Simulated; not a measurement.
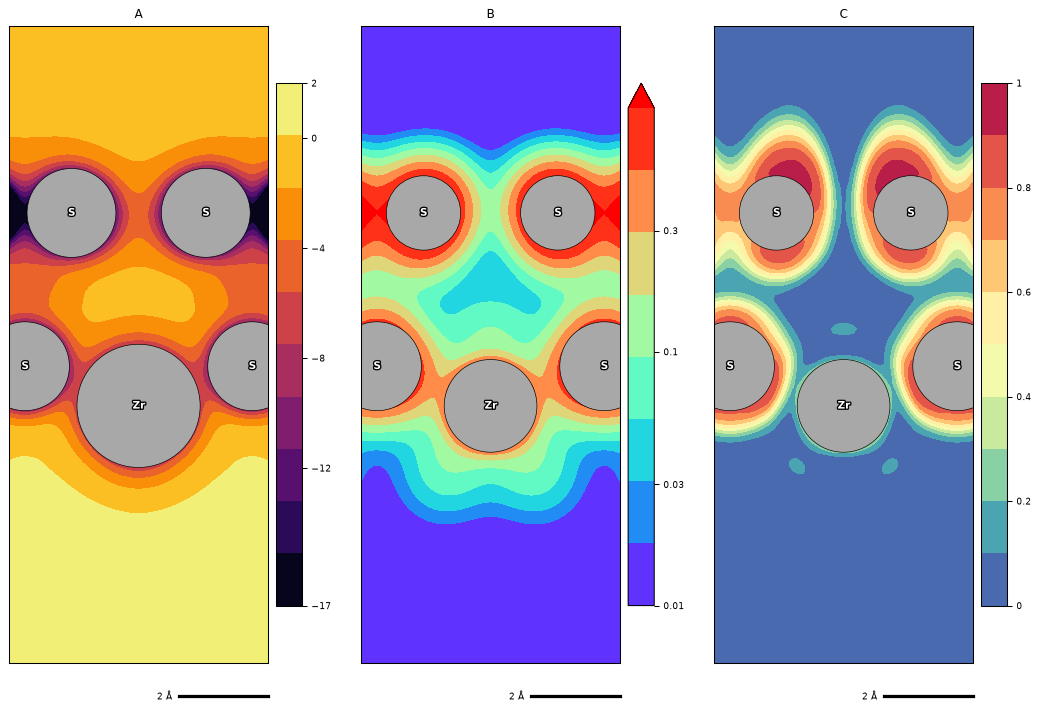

ZrS$_{3}$ (slab): 3 fields on the (100) plane of the calculation cell, a cut from vacuum to vacuum, with unlabelled colour scales. Grey discs cover the atomic cores.

Computed with DFT PBE+D3(BJ), scalar-relativistic, plane waves, PAW.

Question: The panels show electron localisation function, electrostatic potential energy of an electron and valence pseudo-density in some order. Assign them.

Answer: Panel A: electrostatic potential energy of an electron (low next to the atoms, rising into the space between them). Panel B: valence pseudo-density. Panel C: electron localisation function. From the grid: Zr–S (2.70 Å): the density is about 0.33 e/Å³ at the midpoint; the ELF peaks at about 0.90 in the valence shell of S, 0.9 Å from its nucleus, and is about 0.40 at the midpoint.

Time and hardware: the PBE+D3(BJ) single point behind this (8 atoms in its input) needed 2.1 min of wall time on 2 threads of Arm Neoverse N1, with a peak memory of 1.2 GiB. The host was shared with other jobs. The program was a development build.
